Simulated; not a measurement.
A series of calculations on Cu$_{3}$Sn

## 1. Relaxation

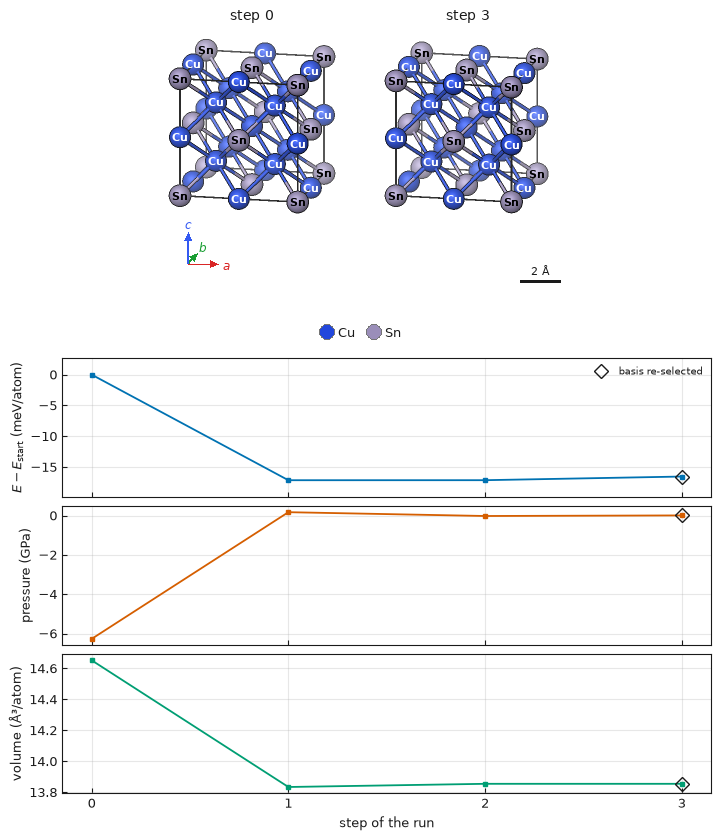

First and last geometry of a relaxation of crystalline Cu3Sn (set up in Fm-3m), with the history of the run. A ball-and-stick model of the conventional cell (4 times the calculation's cell), seen slightly off an axis. Lengths and directions refer to the drawn axes.

The calculation used DFT PBEsol, scalar-relativistic, plane waves, PAW. (plane-wave cutoff 420 eV; k-point mesh 12 × 12 × 12; occupations gaussian; smearing width 0.1 eV; no spin polarisation; cell and atoms relaxed; force threshold 0.005 eV/Å; at most 80 steps)

Read the history and describe the run.

Answer. It converged. The atoms keep their places relative to the cell (all moves are under 0.005 Å). The volume changes by −5.4 %, with a = b = c 6.166 → 6.052 Å (−1.8 %). Among the contacts that change: Cu–Sn 2.670 → 2.621 Å, Cu–Cu 2.670 → 2.621 Å. The space group stays Fm-3m (No. 225). Over 2 accepted moves (3 points after the start) the energy falls by 16.5 meV per atom. All forces vanish by symmetry, so only the cell relaxes. The pressure goes from −6.27 to 0.01 GPa. At 1 point the geometry stayed and the basis and grid were re-selected for the new cell (energy shift of 0.6 meV per atom at most each time).

## 2. Scan

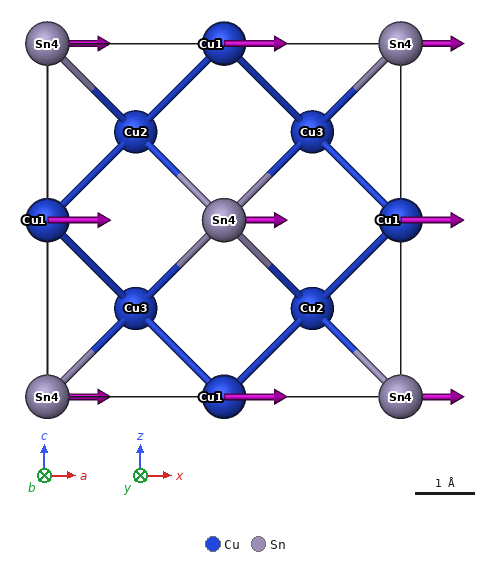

A crystal of Cu3Sn (Fm-3m): Cu1 (one in each cell of 4 atoms) is moved along Cartesian [1 0 0], all else fixed. The picture shows the reference cell. The purple arrows give the direction of positive displacement. The picture is a ball-and-stick view of the conventional cell (4 times the calculation's cell), seen along the b axis. Lengths and directions refer to the drawn axes.

These are results of DFT PBEsol, scalar-relativistic, plane waves, PAW, not measurements. Set-up: plane-wave cutoff 420 eV; k-point mesh 14 × 14 × 14; occupations gaussian; smearing width 0.15 eV; no spin polarisation. Energies (free energies at the smearing named) are counted from the relaxed crystal.

Input
```yaml
crystal:
  lattice:
    - [0.0, 3.0260442024, 3.0260442024]
    - [3.0260442024, 0.0, 3.0260442024]
    - [3.0260442024, 3.0260442024, 0.0]
  atoms:
    - { symbol: Cu, position: [0.5, 0.5, 0.5] }
    - { symbol: Cu, position: [0.75, 0.75, 0.75] }
    - { symbol: Cu, position: [0.25, 0.25, 0.25] }
    - { symbol: Sn, position: [0.0, 0.0, 0.0] }
basis:
  ecutwfc: 420
kpoints:
  mp_grid: { grid: [14, 14, 14] }
hamiltonian:
  xc: pbesol
scf:
  occupations: { method: gaussian, width: 0.15 }
output:
  forces: true
  stress: true
  eigenvalues: true
```

Command:
```bash
dft run input.yaml --threads 1 --pin off --max-ram 2560MiB --backend cpu --events-out ev --progress --plain --runs-dir out
```

Question: Give the energy at each point (the displacement: −0.450, −0.360, −0.270, −0.180, −0.090, 0.000, 0.090, 0.180, 0.270, 0.315, 0.360, 0.405, 0.450 Å).

Answer:
```csv
displacement (Å),energy change (meV/cell)
−0.450,347
−0.360,213
−0.270,116
−0.180,50
−0.090,12
0.000,0
0.090,12
0.180,50
0.270,116
0.315,160
0.360,213
0.405,275
0.450,347
```

Points that are alike by symmetry were computed once.

The lowest computed point lies at the displacement 0.00 Å (0 meV/cell). At the ends of the scan the energy is 347 meV/cell (−0.45 Å) and 347 meV/cell (0.45 Å). The curvature at zero is about 3.1 eV/Å². The well is symmetric. At the highest point the shortest interatomic distance is 2.39 Å, against 2.62 Å in the reference. The distortion takes the space group from Fm-3m to I4mm.

As a plot (hollow markers are points alike by symmetry):

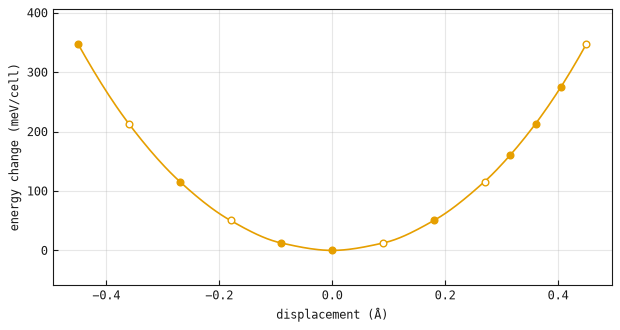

## 3. Scan

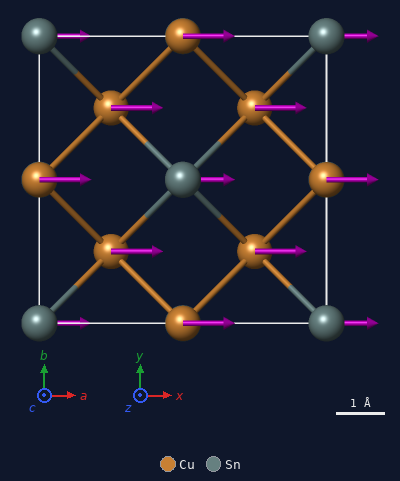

A scan of solid Cu₃Sn (Fm-3m): the whole Cu sublattice is shifted rigidly, along Cartesian [1 0 0], all else fixed. The picture shows the reference cell. The purple arrows give the direction of positive displacement. Style: ball-and-stick. Shown: the conventional cell (4 times the calculation's cell), along the c axis. Lengths and directions refer to the drawn axes.

Level of theory: DFT PBEsol, scalar-relativistic, plane waves, PAW. Set-up: plane-wave cutoff 420 eV; k-point mesh 14 × 14 × 14; occupations gaussian; smearing width 0.15 eV; no spin polarisation. Energies (free energies at the smearing named) are counted from the relaxed crystal.

```
Cu Sn
1.0
     0.00000    3.02604    3.02604
     3.02604    0.00000    3.02604
     3.02604    3.02604    0.00000
Cu Sn
3 1
Cartesian
  3.0260 3.0260 3.0260
  4.5391 4.5391 4.5391
  1.5130 1.5130 1.5130
  0.0000 0.0000 0.0000
```

Question: Predict the energy profile (the displacement: −0.20, −0.10, 0.00, 0.05, 0.15 Å).

Answer:
| displacement (Å) | ΔE (meV/cell) |
| --- | --- |
| −0.20 | 158.8 |
| −0.10 | 39.5 |
| 0.00 | 0.0 |
| 0.05 | 9.9 |
| 0.15 | 89.1 |

Of the computed points the lowest is at the displacement 0.00 Å, 0.0 meV/cell. The curvature at zero is about 7.9 eV/Å² per cell. At the highest point the shortest interatomic distance is 2.51 Å, against 2.62 Å in the reference. The distortion takes the space group from Fm-3m to I4mm.

As a plot:

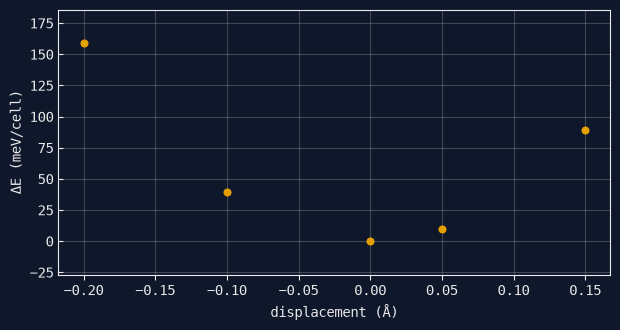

Wall times with 4 atoms in the input, where recorded: PBEsol single point (12 runs), 5.8 to 30 s each on one thread of Intel Xeon 6975P-C (Granite Rapids); PBEsol cell relaxation, 50 s on one thread of Intel Xeon Platinum 8488C (Sapphire Rapids). Each time covers all that its run computed. The hosts were shared, so the times are rough. The program was a development build.
